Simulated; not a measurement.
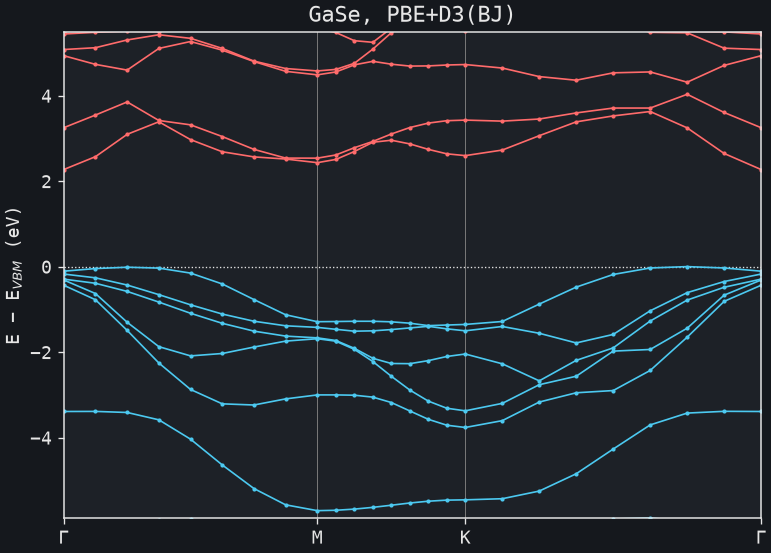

Band structure. Energies are counted from the top of the valence band.

System: GaSe (slab), 4 atoms in the cell, strain along y −0.020, atoms relaxed. Starting structure of the relaxation:

```
Se Ga
1.0
     3.77013    0.00000    0.00000
    -1.88507    3.19973    0.00000
     0.00000    0.00000   35.59096
Se Ga
2 2
Direct
  0.33333 0.66667 0.43246
  0.33333 0.66667 0.56757
  0.66667 0.33333 0.46566
  0.66667 0.33333 0.53437
```

Computed with an electronic-structure code: DFT PBE+D3(BJ), scalar-relativistic, plane waves, PAW, no spin polarisation, 12×12×1 k mesh.

Is there a gap? Give its size, its kind and where the band edges lie.

Answer. The material is gapped. The gap along this path is 2.27 eV and indirect, from the valence-band top between K and Γ to the conduction-band bottom at Γ; the smallest direct gap is 2.38 eV, at Γ.

What are the direct gaps at M, K and Γ?

Answer. The direct gaps are 3.72 eV at M, 3.95 eV at K and 2.38 eV at Γ.

How much do the top valence band and the lowest conduction band disperse along the path?

Answer. The top valence band spans 1.4 eV and the lowest conduction band 1.4 eV.

Timing: the PBE+D3(BJ) relaxation behind this (4 atoms in its input) needed 4.8 min on 2 threads of Intel Xeon at 2.5 GHz (Skylake/Cascade Lake), with a peak memory of 0.94 GiB. Launch command: `dft run input.yaml --threads 2 --pin off --max-ram 5120MiB --backend cpu --events-out ev --progress --plain --runs-dir out`. The host was shared with other jobs. The program was a development build.
